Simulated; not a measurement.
**Run report: LiZr16O32 (charge +1), single-point calculation (part 2 of 2)**

Continued. System: LiZr16O32 (defect cell, 49 atoms in the cell, total charge +1). Method: DFT PBE, scalar-relativistic, plane waves, PAW, spin-polarised; cutoff 420 eV, 2×2×2 k-mesh, Gaussian smearing of 0.05 eV, collinear spins. The structure derives from an entry of the Crystallography Open Database.

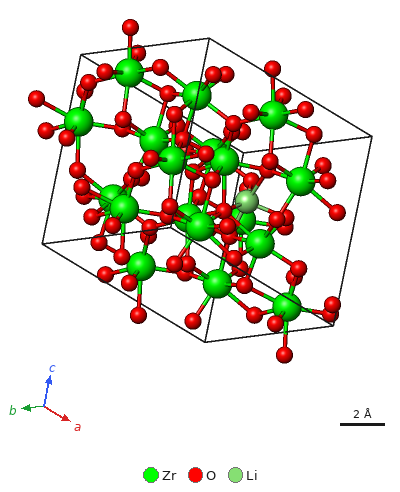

Fig. 1: The structure as given in the input (ball-and-stick view of the cell of the calculation, seen at an oblique angle; bonded neighbours outside the cell are drawn too). An atom can appear more than once, as a periodic image.

## The program's output, continued
```
  atom  48  O     -0.01235155    -0.00466437    -0.00053999
  atom  49  Li     0.31647530     0.08185950     0.03016097
  max |Σ_I F_I| component: 1.16e-4 eV/Å
--- Band table (eV; the first three rows and the last of 16) ---
  k-point 0 ↑: bands = ["-36.6328", "-36.4339", "-36.2458", "-36.2275", "-36.1744", "-36.1447", "-36.1258", "-36.1150", "-36.1013", "-36.0596", "-36.0425", "-36.0402", "-36.0157", "-35.9882", "-35.9778", "-35.9711", "-31.8086", "-15.0968", "-15.0188", "-14.9447", "-14.7982", "-14.7666", "-14.7162", "-14.6868", "-14.6566", "-14.6327", "-14.6191", "-14.5935", "-14.5602", "-14.5441", "-14.5260", "-14.5056", "-14.4892", "-14.4611", "-14.4319", "-14.4232", "-14.3970", "-14.3860", "-14.3654", "-14.3524",
      "-14.3475", "-14.3090", "-14.2973", "-14.2758", "-14.2613", "-14.2417", "-14.2231", "-14.2138", "-14.2093", "-14.1874", "-14.1686", "-14.1638", "-14.1388", "-14.1169", "-14.1074", "-14.0995", "-14.0946", "-14.0791", "-14.0488", "-14.0315", "-14.0177", "-14.0111", "-14.0021", "-13.9888", "-13.9676", "-6.4059", "-5.7091", "-5.5360", "-5.4891", "-5.3699", "-5.3055", "-5.2769", "-5.2388", "-5.2157", "-5.1843", "-5.1729", "-5.1188", "-5.0094", "-4.9967", "-4.9462",
      "-4.8709", "-4.8570", "-4.7982", "-4.7068", "-4.6692", "-4.6025", "-4.5351", "-4.5004", "-4.4416", "-4.4010", "-4.3872", "-4.3508", "-4.3256", "-4.2942", "-4.2736", "-4.1948", "-4.0598", "6.1423", "6.2441", "6.3701", "6.6786", "6.6926", "6.7457", "6.8006", "6.8033", "6.9024", "6.9585", "7.0362", "7.1248", "7.1358", "7.1484", "7.1861", "7.2129", "7.2324", "7.2708", "7.3157", "7.3279", "7.4475", "7.5124", "7.6234",
      "7.6857", "7.7508", "7.7798", "7.8270", "7.8742", "8.0619", "8.1339", "8.1637", "8.2123", "8.2270", "8.3128", "8.3380", "8.3507", "8.3873", "8.3974", "8.4354", "8.5143", "8.5397", "8.5963", "8.6097", "8.6922", "8.7797", "8.8054", "8.8732", "8.9456", "8.9767", "9.0037", "9.0609", "9.0978", "9.1436", "9.1933", "9.2307", "9.2907", "9.3230", "9.3758", "9.4011", "9.5067", "9.5282", "9.5832", "9.6509",
      "9.7288", "9.7668", "9.7924", "9.7995", "9.8451", "9.8869", "9.9381", "9.9651", "10.0015", "10.0430", "10.0721", "10.0949", "10.1962", "10.2711", "10.3284", "10.3776", "10.4219", "10.4411", "10.4629", "10.5699", "10.6196", "10.6397", "10.7021", "10.7291", "10.7544", "10.7803", "10.9102", "10.9345", "10.9684", "11.0683", "11.1248", "11.2527", "11.3891", "14.5610", "15.3200", "15.4228", "15.4886", "15.5606", "15.6347", "15.6978",
      "15.8017", "15.8148", "15.8909", "15.9270", "15.9562", "15.9839", "16.0155", "16.0742", "16.2777", "16.3092", "16.3479", "16.4394", "16.5750", "16.5984", "16.6215", "16.7021", "16.7467", "16.8197", "16.8426", "16.8659", "16.9323", "16.9596", "17.0115", "17.0514", "17.1320", "17.2425", "17.2441", "17.2902", "17.3537", "17.4094", "17.5503", "17.6475", "17.7209", "17.7922", "17.8279", "17.8834", "17.9898", "18.0742", "18.1481", "18.1799",
      "18.2980", "18.3356", "18.4418"]
  k-point 1 ↑: bands = ["-36.6327", "-36.4338", "-36.2460", "-36.2272", "-36.1743", "-36.1449", "-36.1250", "-36.1151", "-36.1020", "-36.0598", "-36.0429", "-36.0399", "-36.0154", "-35.9893", "-35.9775", "-35.9702", "-31.8086", "-15.0907", "-15.0231", "-14.9236", "-14.7826", "-14.7753", "-14.7119", "-14.6901", "-14.6650", "-14.6505", "-14.6419", "-14.6234", "-14.5788", "-14.5670", "-14.5455", "-14.5256", "-14.4702", "-14.4548", "-14.4396", "-14.4208", "-14.4038", "-14.3779", "-14.3582", "-14.3261",
      "-14.3089", "-14.2899", "-14.2718", "-14.2630", "-14.2473", "-14.2247", "-14.2188", "-14.2050", "-14.1859", "-14.1715", "-14.1644", "-14.1537", "-14.1358", "-14.1248", "-14.1113", "-14.0999", "-14.0907", "-14.0784", "-14.0619", "-14.0503", "-14.0311", "-14.0235", "-14.0212", "-14.0003", "-13.9960", "-6.0614", "-5.8770", "-5.6867", "-5.5785", "-5.4789", "-5.3726", "-5.3268", "-5.3152", "-5.2381", "-5.1584", "-5.1213", "-5.1053", "-5.0536", "-5.0175", "-4.9506",
      "-4.8632", "-4.8053", "-4.7534", "-4.6286", "-4.5902", "-4.5816", "-4.5154", "-4.4599", "-4.4062", "-4.3968", "-4.3628", "-4.3538", "-4.3226", "-4.3001", "-4.2255", "-4.1832", "-4.1387", "6.3081", "6.4624", "6.5916", "6.6096", "6.6639", "6.7749", "6.8349", "6.8678", "6.8898", "6.9209", "6.9359", "6.9640", "7.0625", "7.0924", "7.1476", "7.1857", "7.2171", "7.2268", "7.4302", "7.4620", "7.4940", "7.5182", "7.5485",
      "7.5886", "7.7012", "7.7507", "7.8557", "7.8846", "7.9133", "7.9364", "8.0341", "8.0872", "8.1695", "8.1871", "8.1986", "8.2355", "8.2898", "8.3106", "8.3284", "8.4217", "8.5952", "8.6413", "8.6927", "8.7391", "8.7957", "8.8403", "8.8813", "8.9245", "8.9697", "9.0422", "9.1067", "9.1415", "9.1746", "9.2249", "9.2532", "9.2948", "9.4340", "9.4463", "9.4906", "9.5147", "9.5756", "9.6053", "9.6558",
      "9.6592", "9.7261", "9.7782", "9.7914", "9.8350", "9.8528", "9.9248", "10.0215", "10.0497", "10.1111", "10.1562", "10.1737", "10.2158", "10.3042", "10.3248", "10.4420", "10.5067", "10.6250", "10.6343", "10.6417", "10.6884", "10.7321", "10.7508", "10.7890", "10.8322", "10.8717", "10.8836", "10.9135", "10.9452", "10.9840", "10.9998", "11.1118", "11.1928", "14.6549", "15.2928", "15.3608", "15.4664", "15.5019", "15.5708", "15.7083",
      "15.7694", "15.8361", "15.9034", "15.9352", "16.0073", "16.0321", "16.0747", "16.1023", "16.1307", "16.2906", "16.4295", "16.5092", "16.5344", "16.5721", "16.5942", "16.6936", "16.7364", "16.7762", "16.8466", "16.8660", "16.9129", "16.9199", "16.9733", "17.0031", "17.0643", "17.1172", "17.1849", "17.3008", "17.3328", "17.3710", "17.4637", "17.5323", "17.6539", "17.8030", "17.9086", "17.9498", "18.0813", "18.1284", "18.1444", "18.3382",
      "18.4368", "18.4623", "18.5960"]
  k-point 2 ↑: bands = ["-36.6327", "-36.4339", "-36.2456", "-36.2275", "-36.1746", "-36.1436", "-36.1269", "-36.1153", "-36.1011", "-36.0598", "-36.0427", "-36.0400", "-36.0158", "-35.9894", "-35.9749", "-35.9725", "-31.8086", "-15.0965", "-15.0121", "-14.9240", "-14.8020", "-14.7626", "-14.7062", "-14.6789", "-14.6735", "-14.6587", "-14.6316", "-14.6080", "-14.5952", "-14.5713", "-14.5614", "-14.5216", "-14.4940", "-14.4590", "-14.4286", "-14.4233", "-14.3835", "-14.3636", "-14.3387", "-14.3290",
      "-14.3090", "-14.2983", "-14.2881", "-14.2750", "-14.2474", "-14.2226", "-14.2083", "-14.1941", "-14.1780", "-14.1741", "-14.1608", "-14.1546", "-14.1372", "-14.1292", "-14.1137", "-14.0971", "-14.0887", "-14.0841", "-14.0657", "-14.0594", "-14.0393", "-14.0352", "-14.0095", "-13.9963", "-13.9876", "-6.0423", "-5.8867", "-5.6818", "-5.6476", "-5.5168", "-5.3084", "-5.2852", "-5.2718", "-5.2169", "-5.1889", "-5.1464", "-5.0816", "-5.0682", "-4.9922", "-4.9782",
      "-4.9032", "-4.8210", "-4.7444", "-4.6260", "-4.5992", "-4.5411", "-4.4875", "-4.4716", "-4.4387", "-4.3906", "-4.3694", "-4.3552", "-4.3460", "-4.2645", "-4.2243", "-4.1968", "-4.1369", "6.4969", "6.5580", "6.5760", "6.6496", "6.6963", "6.6985", "6.7375", "6.7766", "6.8327", "6.9239", "6.9565", "7.0048", "7.0809", "7.1067", "7.1277", "7.1738", "7.1851", "7.1934", "7.2697", "7.2853", "7.4795", "7.5646", "7.5903",
      "7.6406", "7.7277", "7.7622", "7.8469", "7.8702", "7.9189", "7.9649", "8.0195", "8.0828", "8.1011", "8.1319", "8.1448", "8.1927", "8.2809", "8.3148", "8.3587", "8.4527", "8.5071", "8.5838", "8.7192", "8.7975", "8.8307", "8.8480", "8.8936", "8.9682", "8.9972", "9.0668", "9.1281", "9.1860", "9.2444", "9.2695", "9.3345", "9.3785", "9.4410", "9.4932", "9.5587", "9.6007", "9.6295", "9.6440", "9.6903",
      "9.7535", "9.7781", "9.8438", "9.8986", "9.9110", "9.9383", "9.9873", "9.9973", "10.0451", "10.0667", "10.1093", "10.1358", "10.1682", "10.1864", "10.2221", "10.3534", "10.3767", "10.4577", "10.5084", "10.6053", "10.6504", "10.7101", "10.7348", "10.7369", "10.8022", "10.8195", "10.8814", "10.9574", "10.9868", "11.0283", "11.0549", "11.0775", "11.1621", "14.6570", "15.2454", "15.3256", "15.4971", "15.5418", "15.5960", "15.6588",
      "15.6971", "15.8546", "15.9458", "16.0145", "16.0533", "16.0930", "16.1124", "16.1611", "16.2590", "16.2751", "16.3360", "16.4615", "16.5023", "16.5446", "16.5616", "16.6628", "16.6680", "16.7367", "16.7991", "16.8241", "16.8818", "16.9012", "16.9384", "16.9540", "17.0092", "17.2506", "17.3286", "17.4080", "17.4598", "17.4941", "17.5453", "17.6313", "17.6836", "17.7127", "17.7811", "17.8362", "17.9970", "18.0664", "18.1455", "18.3576",
      "18.4242", "18.4912", "18.5377"]
  k-point 7 ↓: bands = ["-36.6327", "-36.4339", "-36.2457", "-36.2274", "-36.1743", "-36.1439", "-36.1270", "-36.1148", "-36.1016", "-36.0600", "-36.0429", "-36.0399", "-36.0157", "-35.9893", "-35.9773", "-35.9700", "-31.8086", "-15.0955", "-15.0218", "-14.9288", "-14.8295", "-14.7694", "-14.6978", "-14.6825", "-14.6572", "-14.6390", "-14.5994", "-14.5859", "-14.5731", "-14.5587", "-14.5245", "-14.5081", "-14.4986", "-14.4659", "-14.4610", "-14.4328", "-14.4226", "-14.4127", "-14.3705", "-14.3331",
      "-14.3276", "-14.3019", "-14.2883", "-14.2642", "-14.2591", "-14.2324", "-14.2153", "-14.1820", "-14.1697", "-14.1588", "-14.1453", "-14.1320", "-14.1276", "-14.1103", "-14.1070", "-14.0989", "-14.0881", "-14.0814", "-14.0729", "-14.0455", "-14.0402", "-14.0239", "-14.0197", "-14.0190", "-13.9972", "-5.8881", "-5.6950", "-5.6129", "-5.5670", "-5.5434", "-5.5183", "-5.4738", "-5.4438", "-5.3954", "-5.1925", "-5.1273", "-5.1215", "-5.0359", "-4.9936", "-4.9603",
      "-4.8955", "-4.8029", "-4.7522", "-4.6823", "-4.5647", "-4.5447", "-4.4901", "-4.4453", "-4.3882", "-4.3782", "-4.3536", "-4.3352", "-4.2920", "-4.2619", "-4.1712", "-4.1634", "-4.1239", "6.3811", "6.5106", "6.5376", "6.5689", "6.6568", "6.7015", "6.9243", "6.9466", "7.0252", "7.0454", "7.0653", "7.1686", "7.2233", "7.2277", "7.2797", "7.2898", "7.3512", "7.3633", "7.3688", "7.3986", "7.4286", "7.4954", "7.5085",
      "7.5217", "7.5517", "7.5653", "7.6018", "7.6206", "7.6738", "7.6973", "7.7725", "7.8112", "8.0165", "8.0361", "8.0559", "8.1275", "8.2794", "8.4859", "8.5292", "8.6159", "8.6186", "8.6583", "8.7329", "8.7845", "8.8338", "8.8722", "8.9167", "8.9496", "8.9756", "8.9900", "8.9953", "9.0694", "9.1731", "9.2442", "9.2660", "9.3137", "9.3410", "9.3583", "9.3912", "9.4839", "9.5629", "9.6077", "9.6640",
      "9.6992", "9.7435", "9.7968", "9.8513", "9.8607", "9.9188", "9.9383", "9.9685", "9.9903", "10.0178", "10.1160", "10.3421", "10.3700", "10.3896", "10.4393", "10.5006", "10.5379", "10.5893", "10.6050", "10.6220", "10.6472", "10.6855", "10.7015", "10.7531", "10.8893", "10.9254", "10.9796", "11.0335", "11.0535", "11.1002", "11.1672", "11.1913", "11.3040", "14.6044", "15.1971", "15.3212", "15.4187", "15.4968", "15.5310", "15.5824",
      "15.6178", "15.7900", "15.8239", "15.8798", "15.9498", "16.0299", "16.2264", "16.2848", "16.3464", "16.3598", "16.4390", "16.5070", "16.5235", "16.5482", "16.5652", "16.6227", "16.6989", "16.7243", "16.7884", "16.8081", "16.8334", "16.8781", "16.9428", "17.0727", "17.1670", "17.2285", "17.3498", "17.4255", "17.4439", "17.5208", "17.5523", "17.6077", "17.6954", "17.8695", "17.8894", "17.9348", "17.9530", "17.9732", "18.0035", "18.0661",
      "18.1487", "18.3510", "18.4997"]
--- Löwdin populations: 49 sites ---
  site symbol       q [e]    m [muB]
     0     Zr     10.5989    -0.0000
     1     Zr     10.5380    -0.0000
     2     Zr     10.5421    -0.0000
     3     Zr     10.5322     0.0000
     4     Zr     10.5334     0.0000
     5     Zr     10.5296     0.0000
     6     Zr     10.5153    -0.0000
     7     Zr     10.5175    -0.0000
     8     Zr     10.5480    -0.0000
     9     Zr     10.5564     0.0000
    10     Zr     10.5535    -0.0000
    11     Zr     10.5656     0.0000
    12     Zr     10.5423    -0.0000
    13     Zr     10.5506    -0.0000
    14     Zr     10.5660    -0.0000
    15     Zr     10.5515     0.0000
    16      O      6.6357     0.0000
    17      O      6.6494     0.0000
    18      O      6.6554     0.0000
    19      O      6.7487    -0.0000
    20      O      6.6471     0.0000
    21      O      6.6565     0.0000
    22      O      6.7021     0.0000
    23      O      6.6611     0.0000
    24      O      6.6595     0.0000
    25      O      6.6572     0.0000
    26      O      6.6539     0.0000
    27      O      6.7370     0.0000
    28      O      6.6334     0.0000
    29      O      6.6510     0.0000
    30      O      6.6566     0.0000
    31      O      6.6612     0.0000
    32      O      6.6584     0.0000
    33      O      6.6534     0.0000
    34      O      6.6573    -0.0000
    35      O      6.6690     0.0000
    36      O      6.7423    -0.0000
    37      O      6.6603    -0.0000
    38      O      6.6499     0.0000
    39      O      6.6576     0.0000
    40      O      6.6519    -0.0000
    41      O      6.7259    -0.0000
    42      O      6.6659    -0.0000
    43      O      6.6509     0.0000
    44      O      6.6341     0.0000
    45      O      6.6506    -0.0000
    46      O      6.6604    -0.0000
    47      O      6.6737     0.0000
    48     Li      2.2947     0.0000
  spilling = 0.004241 (of n_electrons = 386.000000)
--- Bader charges: 49 sites ---
  site symbol  charge [e]  shift [e]    m [muB]
     0     Zr      2.5342     0.0001     0.0000
     1     Zr      2.6184     0.0002     0.0000
     2     Zr      2.6125     0.0002     0.0000
     3     Zr      2.6163     0.0001     0.0000
     4     Zr      2.6212     0.0001     0.0000
     5     Zr      2.6199     0.0001     0.0000
     6     Zr      2.6264     0.0000     0.0000
     7     Zr      2.6225     0.0001     0.0000
     8     Zr      2.6138     0.0002     0.0000
     9     Zr      2.5987     0.0003     0.0000
    10     Zr      2.6029     0.0000     0.0000
    11     Zr      2.5902     0.0001     0.0000
    12     Zr      2.6166     0.0002     0.0000
    13     Zr      2.5892     0.0000     0.0000
    14     Zr      2.5944     0.0002     0.0000
    15     Zr      2.5993     0.0002     0.0000
    16      O     -1.2876     0.0005     0.0000
    17      O     -1.2776     0.0004     0.0000
    18      O     -1.2829     0.0003     0.0000
    19      O     -1.3442     0.0007     0.0000
    20      O     -1.2810     0.0004     0.0000
    21      O     -1.2854     0.0003     0.0000
    22      O     -1.3123     0.0003     0.0000
    23      O     -1.2808     0.0003     0.0000
    24      O     -1.2793     0.0003     0.0000
    25      O     -1.2843     0.0004     0.0000
    26      O     -1.2845     0.0004     0.0000
    27      O     -1.3253     0.0001     0.0000
    28      O     -1.2789     0.0005     0.0000
    29      O     -1.2791     0.0004     0.0000
    30      O     -1.2785     0.0003     0.0000
    31      O     -1.2812     0.0003     0.0000
    32      O     -1.3057     0.0001     0.0000
    33      O     -1.2931     0.0002     0.0000
    34      O     -1.2980     0.0001     0.0000
    35      O     -1.3021     0.0002     0.0000
    36      O     -1.3459     0.0000     0.0000
    37      O     -1.3009     0.0002     0.0000
    38      O     -1.2994     0.0002     0.0000
    39      O     -1.3048     0.0002     0.0000
    40      O     -1.2991     0.0001     0.0000
    41      O     -1.3364     0.0001     0.0000
    42      O     -1.3031     0.0002     0.0000
    43      O     -1.2965     0.0001     0.0000
    44      O     -1.2986     0.0001     0.0000
    45      O     -1.2931     0.0001     0.0000
    46      O     -1.2998     0.0002     0.0000
    47      O     -1.3053     0.0002     0.0000
    48     Li      0.8480     0.0017     0.0000
  estimated error of the sums over rays = 5.9e-4 e
```

## Key numbers

| quantity | value |
| --- | --- |
| outcome | converged |
| electrons treated | 386 |
| free energy | −85400.8938 eV |
| Fermi energy | 12.967 eV |
| gap on the k-point mesh | 3.16 eV |
| net moment of the cell | 0.00 μB |
| integrated absolute moment | 0.00 μB |
| largest force (length of the vector) | 1.855 eV/Å |
| hardware | 4 threads of Arm Neoverse N1, 98 GiB of memory available, shared host |
| wall time | 5.2 min (CPU time 20 min) |
| peak memory | 3.6 GiB |

The program warns: starting moments were lost or changed. The cell is charged and computed with a neutralising background, so its energy and pressure depend on the cell and aren't those of a real crystal.
